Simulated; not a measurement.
Cell and atoms:

```cif
data_structure
_symmetry_space_group_name_H-M 'P 1'
_symmetry_Int_Tables_number 1
_cell_length_a 2.9530
_cell_length_b 2.9530
_cell_length_c 2.9530
_cell_angle_alpha 90.000
_cell_angle_beta 90.000
_cell_angle_gamma 90.000
_cell_volume 25.75
loop_
_atom_site_label
_atom_site_type_symbol
_atom_site_fract_x
_atom_site_fract_y
_atom_site_fract_z
_atom_site_occupancy
Mg1 Mg 0.00000 0.00000 0.00000 1
Mg2 Mg 0.50000 0.50000 0.50000 1
```

What does this file describe?

The element is magnesium. The symmetry is that of Im-3m (No. 229), on a body-centred cubic lattice. Type of structure: body-centred cubic (W type). The cell holds two atoms. Mg is surrounded by eight Mg in a cubic arrangement at 2.56 Å. The bonds build a three-dimensional framework.

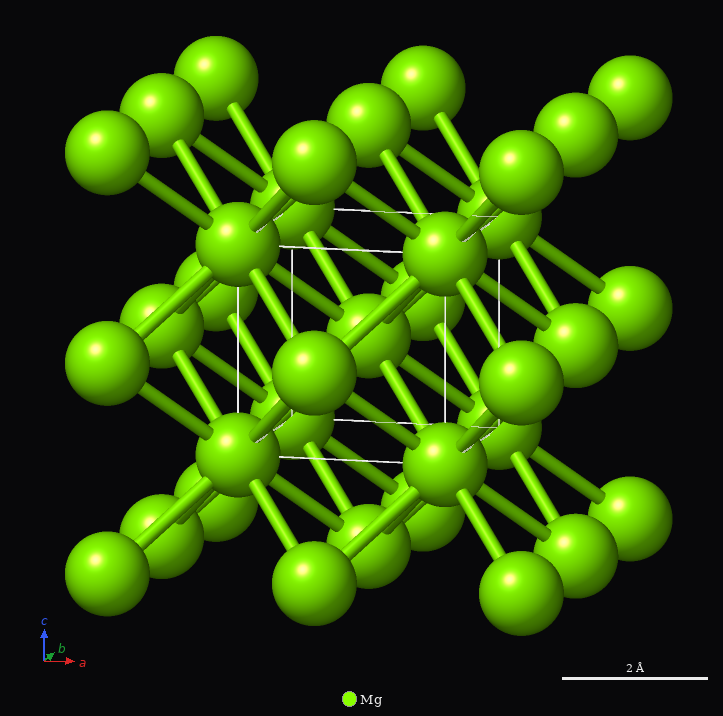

Ball-and-stick representation of a periodic structure, projected slightly off an axis. The conventional unit cell is outlined; an atom on or near a face, edge or corner is repeated at each equivalent position. Bonded neighbours in the next cells are drawn too. Colours: magnesium green.

Source of the structure: a structure as deposited in the Crystallography Open Database. Earlier steps of the study may have refined or changed the cell and positions. The program was used for an electronic-structure calculation on it.

At this level of theory the cell isn't at rest (compressed, at 55 GPa), so its distances can differ from those at equilibrium, the more so the softer the solid.

Cost: the run behind this took 3.2 s on one thread (processor not recorded). The program was a development build.
